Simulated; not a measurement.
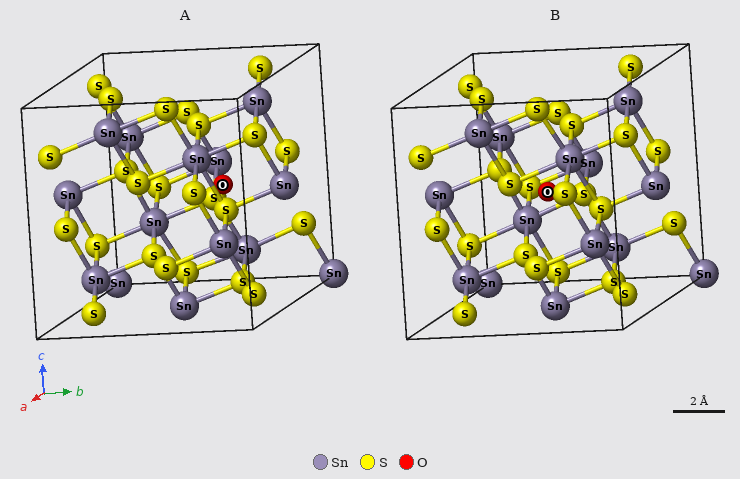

Two geometries of a defect cell of composition Sn12S24O, drawn at one scale. One is the start of a relaxation, the other its converged end. A ball-and-stick model of the cell of the calculation (origin shifted), seen slightly off an axis.

The calculation used an electronic-structure code, DFT PBE, scalar-relativistic, plane waves, PAW. Set-up: plane-wave cutoff 420 eV; k-point mesh 2 × 2 × 2; occupations gaussian; smearing width 0.01 eV; mesh shifted by (0.5, 0.5, 0.5); no spin polarisation; atoms relaxed in a fixed cell; force threshold 0.025 eV/Å; at most 45 steps.

### Which of the two is the end point?

Structure A is the relaxed one. Case: O interstitial, charge +0, atoms relaxed at the host's cell. The energy falls by 4.408 eV per cell of the calculation in 17 accepted moves (19 points after the start). The largest force component goes from 0.96 to 0.0015 eV/Å. 2 steps only repeated the SCF at the same geometry. The forces were under the threshold at step 15 (counted from 0), but the run went on from there. The O atom moves most: 2.12 Å along [−3 2 0]. Largest moves by element: O 2.12 Å, S 0.22 Å, Sn 0.15 Å. The cell stays as it was. Near-neighbour distances that change, for instance: O–S 2.744 → 1.503 Å, S–Sn 2.455 → 2.590 Å, S–Sn 2.694 → 2.589 Å, S–Sn 2.494 → 2.591 Å. New near contacts form, among them: O–S (2.74 → 1.50 Å). Bond angles that change, for instance: S–Sn–S 92.4° → 85.5°, S–Sn–S 91.5° → 85.5°, Sn–S–Sn 88.9° → 93.7°.

Run time: the PBE relaxation behind this (37 atoms in its input) took 17 min on 4 threads of Arm Neoverse V1, with a peak memory of 3.5 GiB. Launch command: `dft run input.yaml --threads 4 --pin off --max-ram 10240MiB --backend cpu --events-out ev --progress --plain --runs-dir out`. The machine was shared with other jobs. The program was a development build.
